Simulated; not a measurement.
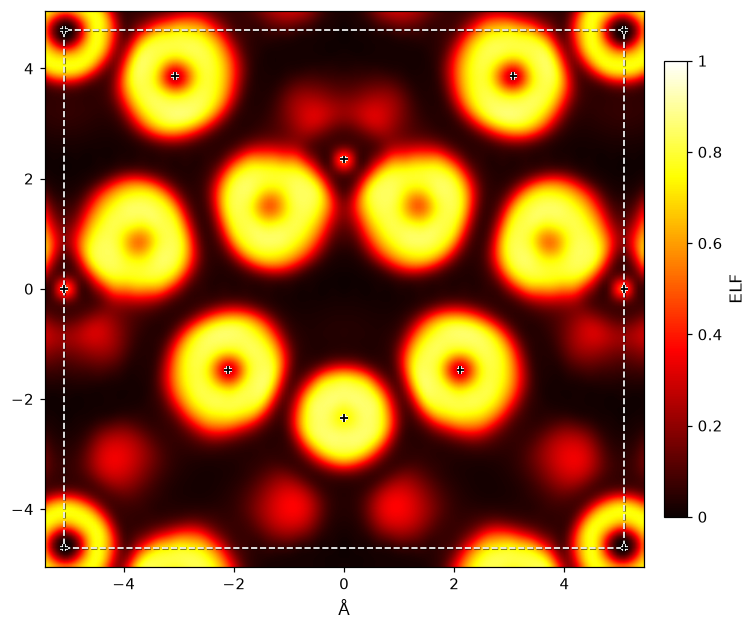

The electron localisation function on a plane through atoms (crosses mark nuclei in the plane).

Computed with DFT PBE, scalar-relativistic, plane waves, PAW.

Candidates:
A. LuMg15O16 (cell charge +1, with a compensating background) (cell with a defect), a = 7.37 Å, b = 7.37 Å, c = 7.37 Å, α = 109.47°, β = 109.47°, γ = 109.47°. 
B. Zr7O16 (cell with a defect), a = 6.82 Å, b = 7.38 Å, c = 7.38 Å, α = 90.58°, β = 116.25°, γ = 116.25°. Spin-polarised.
C. Hf5TaSi6O24 (cell charge +1, with a compensating background) (cell with a defect), a = 6.64 Å, b = 6.64 Å, c = 10.17 Å, α = 109.06°, β = 109.06°, γ = 90.00°. 

Which system is this?

Candidate C: Hf5TaSi6O24 on the (110) plane of the calculation cell, which holds Ta, Hf, Si and O. Ta–O (2.18 Å): the ELF peaks at about 0.85 in the valence shell of O, 0.7 Å from its nucleus, and is about 0.20 at the midpoint (no localised pair shows between them).

Run times: 3 timed runs behind this (PBE relaxation; inputs of 23 to 36 atoms) took 3.7 s to 2.2 min of wall time each, on 8 threads of Arm Neoverse V1 or Arm Neoverse V2. The hosts were shared, so the times are rough. The program was a development build.
